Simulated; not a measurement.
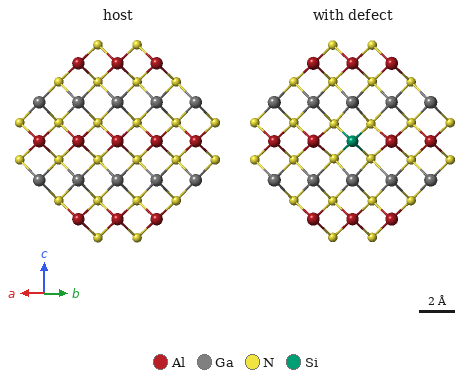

Left: perfect AlGaN$_{2}$. Right: the same region with one point defect, after relaxing the atoms in a supercell of 32 sites. The picture is a ball-and-stick view of the atoms within 6.0 Å of one point, in a slice 5.0 Å thick across the line of sight, seen along [110].

Computed with DFT PBE, scalar-relativistic, plane waves, PAW. Settings: plane-wave cutoff 420 eV; k-point mesh 1 × 1 × 1; occupations gaussian; smearing width 0.01 eV; collinear spin. The cell is small and the k-mesh coarse, so the numbers are rough. The axes drawn are those of the host's conventional cell.

**Which defect is it?**

An aluminium atom is replaced by silicon.

The charge state of the cell is 0.

**How does the lattice respond?**

In the host the Al atom has 4 N at 1.91 Å; the Si atom ends with 4 N at 1.79 Å. Of the host's atoms, a nitrogen atom moves furthest from its site, by 0.12 Å. The cell's net moment is 1.00 μB. Relaxing the atoms from the host's sites lowers the energy by 0.66 eV. At a tolerance of 0.02 Å the relaxed supercell has space group I-42m.

Wall time of the runs with 32 atoms in the input, where recorded: PBE single point, 2.4 s; PBE relaxation, 33 s. They ran on 4 threads of Arm Neoverse N1. Each time covers all that its run computed. The machines were shared with other jobs. The program was a development build.
